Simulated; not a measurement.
System: a (100) slab cut from InP (Fm-3m), unrelaxed, ended by InP planes, 8 atoms in the cell.

```yaml
crystal:
  lattice:
    - [3.86019, 0.00000, 0.00000]
    - [0.00000, 3.86019, 0.00000]
    - [0.00000, 0.00000, 23.18870]
  atoms:
    - { symbol: In, position: [0.50000, 0.50000, 0.32343] }
    - { symbol: P, position: [0.00000, 0.00000, 0.32343] }
    - { symbol: In, position: [0.00000, 0.00000, 0.44114] }
    - { symbol: P, position: [0.50000, 0.50000, 0.44114] }
    - { symbol: In, position: [0.50000, 0.50000, 0.55886] }
    - { symbol: P, position: [0.00000, 0.00000, 0.55886] }
    - { symbol: In, position: [0.00000, 0.00000, 0.67657] }
    - { symbol: P, position: [0.50000, 0.50000, 0.67657] }
```

Computed with an electronic-structure code: DFT PBEsol, scalar-relativistic, plane waves, PAW, no spin polarisation, 9×9×1 k mesh.

What does the potential across the slab give for the work function?

The work function is 4.51 eV, the same on both faces. The two vacuum levels agree, so the slab has no net dipole along its normal. The outermost atoms are 8.2 Å apart, which leaves 15.0 Å of vacuum in a cell 23.2 Å high.

The atoms aren't at rest in this cell (largest force 0.3 eV/Å), so the relaxed material can differ.

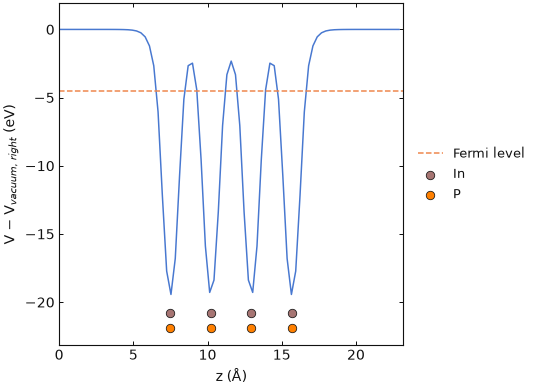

Plane-averaged electrostatic potential energy of an electron across the slab; circles at the bottom mark the heights of the atoms.

Cost: the PBEsol single point behind this (8 atoms in its input) took 37 s on one thread of Arm Neoverse V1, with a peak memory of 0.52 GiB. Command: `dft run input.yaml --threads 1 --pin off --max-ram 2560MiB --backend cpu --events-out ev --progress --plain --runs-dir out`. The host was shared, and the program was a development build.
